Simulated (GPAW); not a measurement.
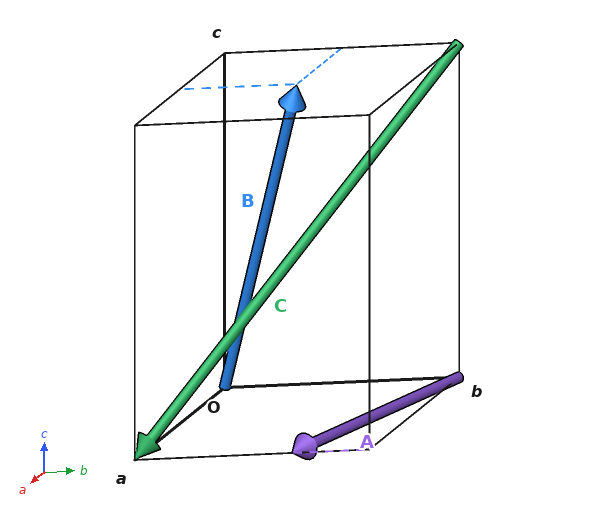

Crystal: Tl2S, an entry of the Crystallography Open Database, as set up for an electronic-structure calculation. Each arrow starts at a corner of the unit cell and ends on its surface; where a tip isn't a corner, dashed lines run from it parallel to the axes. All values are computed from the atomic coordinates in the standard setting (tolerance 0.002 Å).

a = 4.050 Å, b = 4.050 Å, c = 6.063 Å, α = 90.00°, β = 90.00°, γ = 120.00°.

> Index the directions.

Arrow A runs from (0, 1, 0) to (1, 2/3, 0), so [3 −1 0], in four indices [7 −5 −2 0]; Arrow B runs from (0, 0, 0) to (1/2, 1/2, 1), so [1 1 2], in four indices [1 1 −2 6]; Arrow C runs from (0, 1, 1) to (1, 0, 0), so [1 −1 −1], in four indices [1 −1 0 −1].

> How long is the vector ua + vb + wc in each case, and what angles do the directions make?

A 14.602 Å; B 12.785 Å; C 9.272 Å. A–B: 85.0°. A–C: 43.4°. B–C: 128.3°.

Timing: a run of the PBE single point behind this (3 atoms in its input) needed 50 s of wall time on one thread of Arm Neoverse V2. The host was shared with other jobs, which can slow a run.
